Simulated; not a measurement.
**Sn7CO16 (cell with a defect): density, localisation and related maps**

Input

```
crystal:
  lattice:
    - [-4.8271903401, 4.8271903401, 0.0]
    - [-4.8271903401, -4.8271903401, 0.0]
    - [4.8271903401, 0.0, 6.4763045079]
  atoms:
    - { symbol: C, position: [0.625, 0.125, 0.25] }
    - { symbol: Sn, position: [0.875, 0.375, 0.75] }
    - { symbol: Sn, position: [0.125, 0.625, 0.25] }
    - { symbol: Sn, position: [0.375, 0.875, 0.75] }
    - { symbol: Sn, position: [0.0, 1.0, 0.0] }
    - { symbol: Sn, position: [0.25, 0.25, 0.5] }
    - { symbol: Sn, position: [0.5, 0.5, 0.0] }
    - { symbol: Sn, position: [0.75, 0.75, 0.5] }
    - { symbol: O, position: [0.9315765235, 0.125, 0.25] }
    - { symbol: O, position: [0.1815765235, 0.375, 0.75] }
    - { symbol: O, position: [0.4315765235, 0.625, 0.25] }
    - { symbol: O, position: [0.6815765235, 0.875, 0.75] }
    - { symbol: O, position: [0.3184234765, 0.125, 0.25] }
    - { symbol: O, position: [0.5684234765, 0.375, 0.75] }
    - { symbol: O, position: [0.8184234765, 0.625, 0.25] }
    - { symbol: O, position: [0.0684234765, 0.875, 0.75] }
    - { symbol: O, position: [0.5, 0.1934234765, 0.0] }
    - { symbol: O, position: [0.75, 0.4434234765, 0.5] }
    - { symbol: O, position: [0.0, 0.6934234765, 0.0] }
    - { symbol: O, position: [0.25, 0.9434234765, 0.5] }
    - { symbol: O, position: [0.5, 0.8065765235, 0.0] }
    - { symbol: O, position: [0.75, 0.0565765235, 0.5] }
    - { symbol: O, position: [0.0, 0.3065765235, 0.0] }
    - { symbol: O, position: [0.25, 0.5565765235, 0.5] }
  host:
    lattice:
      - [4.8271903401, 0.0, 0.0]
      - [0.0, 4.8271903401, 0.0]
      - [0.0, 0.0, 3.238152254]
    atoms:
      - { symbol: Sn, position: [0.5, 0.5, 0.5] }
      - { symbol: Sn, position: [0.0, 0.0, 0.0] }
      - { symbol: O, position: [0.1934234765, 0.8065765235, 0.5] }
      - { symbol: O, position: [0.8065765235, 0.1934234765, 0.5] }
      - { symbol: O, position: [0.3065765235, 0.3065765235, 0.0] }
      - { symbol: O, position: [0.6934234765, 0.6934234765, 0.0] }
basis:
  ecutwfc: 420
  xc_grid: 2
kpoints:
  mp_grid: { grid: [3, 3, 3], shift: [0.0, 0.0, 0.0] }
hamiltonian:
  xc: pbe
scf:
  occupations: { method: gaussian, width: 0.02 }
output:
  forces: true
  stress: false
  eigenvalues: true
  charged_corrections: { defect_position: [0.625, 0.125, 0.25] }
  write_density: true
  write_potential: true
  elf: true
  volumetric_format: npy
relax:
  adjacent_minimum: "off"
  f_tol: 0.03
  max_steps: 40
```

Run with:

```sh
dft run input.yaml --threads 8 --pin off --max-ram 16384MiB --backend cpu --events-out ev --progress --plain --runs-dir out
```

The fields are those of the relaxed geometry.

Method: DFT PBE, scalar-relativistic, plane waves, PAW.

Core electrons are frozen (PAW), and the valence fields are smoothed inside the atomic spheres.

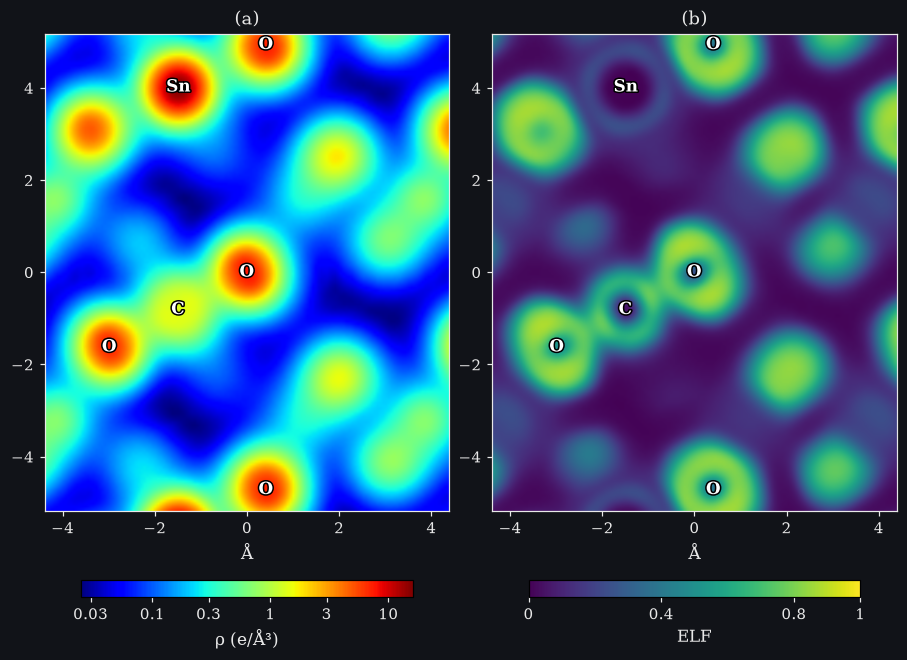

Figure 1. (a) valence electron density; (b) electron localisation function on the (110) plane of the calculation cell.

Interpret the plot.

Answer. The section cuts through C, Sn and O sites. Atoms just off the plane (Sn, 0.9 Å away and O, 0.4 Å away) can leave unmarked features too. C–O (1.70 Å): the density is about 1.1 e/Å³ at the midpoint; the ELF peaks at about 0.80 between the atoms. Sn–O (2.13 Å): the density is about 0.57 e/Å³ at the midpoint; the ELF peaks at about 0.80 in the valence shell of O, 0.6 Å from its nucleus, and is about 0.25 at the midpoint (no localised pair shows between them). Between the atoms the lowest density in this plane is 0.02 e/Å³. The ELF also peaks beside O, away from the bonds: lone-pair regions.

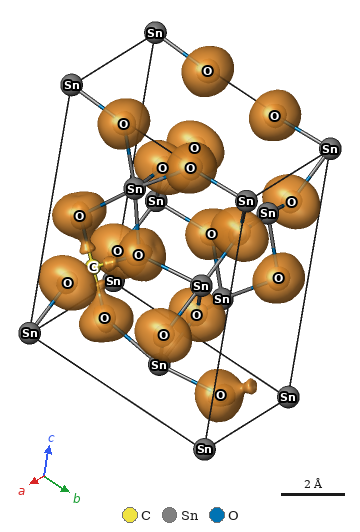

Figure 2. Isosurface of the ELF at 0.7 (orange), seen slightly off an axis. Only the valence region is drawn (cores and ρ < 0.01 e/Å³ removed). Sticks mark near contacts.

Identify the bonds, lone pairs and shells in this picture.

Answer. The surface consists of four regions on O in which the atom's valence shell and bonds are merged and twelve regions wrapped around O (the valence shell of each), counted in one cell of 24 atoms. Any copies at cell faces, edges or corners count once.


 Sn–O (2.06 Å): the ELF peaks at about 0.80 in the valence shell of O, 0.6 Å from its nucleus, and is about 0.25 at the midpoint: no localised pair shows between them.

The PBE relaxation behind this (24 atoms in its input) took 28 s on 8 threads of Arm Neoverse V2, with a peak memory of 1.7 GiB. The machine was shared, so the time is rough. The program was a development build.
